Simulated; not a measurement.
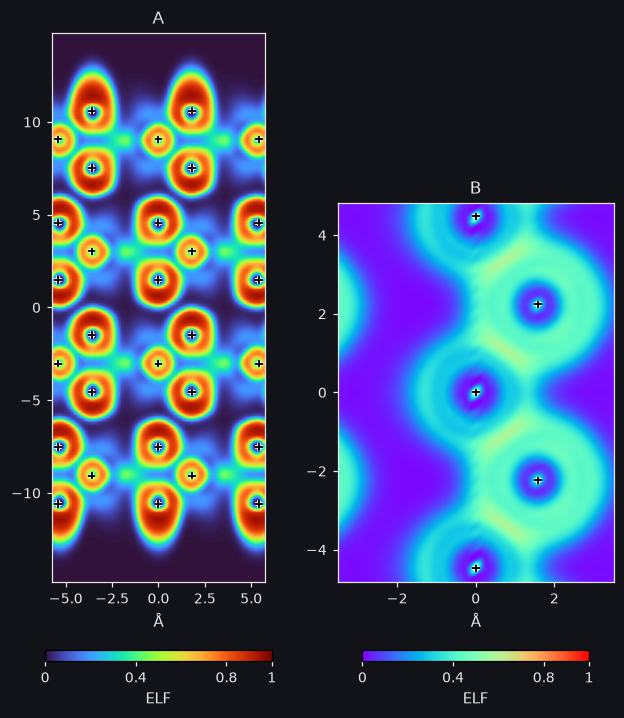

The electron localisation function of 2 systems, each on a plane through atoms (crosses mark nuclei in the plane).

Theory: DFT LDA, scalar-relativistic, plane waves, PAW.

System 1: MoS2 (slab), the (110) plane of the calculation cell, a cut from vacuum to vacuum. Computed without spin polarisation.

```xyz
12
Lattice="3.1216 0.0000 0.0000 -1.5608 2.7034 0.0000 0.0000 0.0000 68.5326" Properties=species:S:1:pos:R:3 pbc="T T T"
S     0.0000    1.8023   23.6547
Mo    1.5608    0.9011   25.2063
S     0.0000    1.8023   26.7613
S     1.5608    0.9011   29.6904
Mo    0.0000    1.8023   31.2454
S     1.5608    0.9011   32.7997
S     0.0000    1.8023   35.7329
Mo    1.5608    0.9011   37.2872
S     0.0000    1.8023   38.8422
S     1.5608    0.9011   41.7713
Mo    0.0000    1.8023   43.3263
S     1.5608    0.9011   44.8779
```

System 2: GaBi, the (110) plane of the conventional cell. Space group F-43m; a generated structure, not necessarily the stable one.

```
CELL_PARAMETERS angstrom
6.33267 0.00000 0.00000
0.00000 0.00000 -6.33267
0.00000 6.33267 0.00000
ATOMIC_POSITIONS crystal
Ga 0.50000 0.50000 0.00000
Ga 0.00000 0.50000 0.50000
Ga 0.00000 0.00000 0.00000
Ga 0.50000 0.00000 0.50000
Bi 0.25000 0.75000 0.25000
Bi 0.75000 0.75000 0.75000
Bi 0.75000 0.25000 0.25000
Bi 0.25000 0.25000 0.75000
```

### Which map belongs to which system?

Panel A is system 1, MoS2: the plane holds S and Mo. Mo–S (2.38 Å): the ELF peaks at about 0.85 in the valence shell of S, 0.8 Å from its nucleus, and is about 0.45 at the midpoint. Panel B is system 2, GaBi: the plane holds Ga and Bi. Ga–Bi (2.74 Å): the ELF reaches about 0.60 near the midpoint.

Cost: of two timed runs behind this (inputs of 2 to 12 atoms), the shorter needed 4.3 s of wall time and the longer 55 s, on 2 to 4 threads of Intel Xeon 6975P-C (Granite Rapids) or Intel Xeon Platinum 8488C (Sapphire Rapids). For example: LDA cell relaxation, 55 s on 4 threads. Launch command of the longer: `dft run input.yaml --threads 4 --pin off --max-ram 10240MiB --backend cpu --events-out ev --progress --plain --runs-dir out`. The hosts were shared, so the times are rough. The program was a development build.
